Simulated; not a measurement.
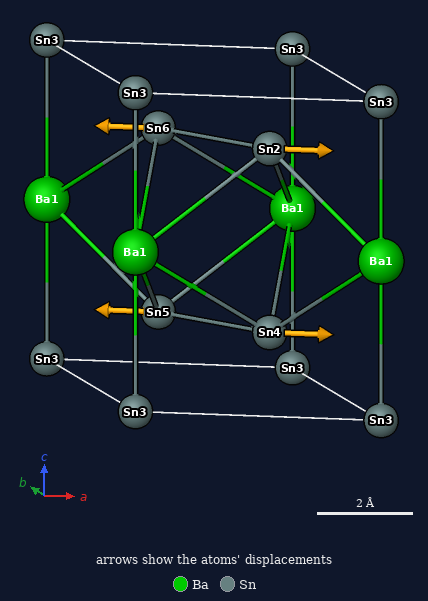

One vibrational mode of a crystal of BaSn5 at the zone centre. The orange arrows give the relative displacements of the atoms. A ball-and-stick model of the cell of the calculation, seen slightly off an axis.

All numbers below come from an electronic-structure code, DFT LDA, scalar-relativistic, plane waves, PAW. (plane-wave cutoff 420 eV; k-point mesh 12 × 12 × 6; occupations fermi dirac; smearing width 0.15 eV; no spin polarisation)

The frequencies depend somewhat on the k-mesh and the smearing.

Give the symmetry, activity and frequency of this mode.

This is the E₂g mode (doubly degenerate; one member of the set is drawn) at 3.87 THz, the highest optical level, Raman-active by symmetry. The Ba and Sn (1a) atoms stay at rest; atoms of one kind move against one another, with no net shift of their sublattice.

Time and hardware: the LDA phonon run behind this took 25 min (wall time) on 2 threads of Intel Xeon Platinum 8375C (Ice Lake), with a peak memory of 4.8 GiB. The host was shared with other jobs. The program was a development build.
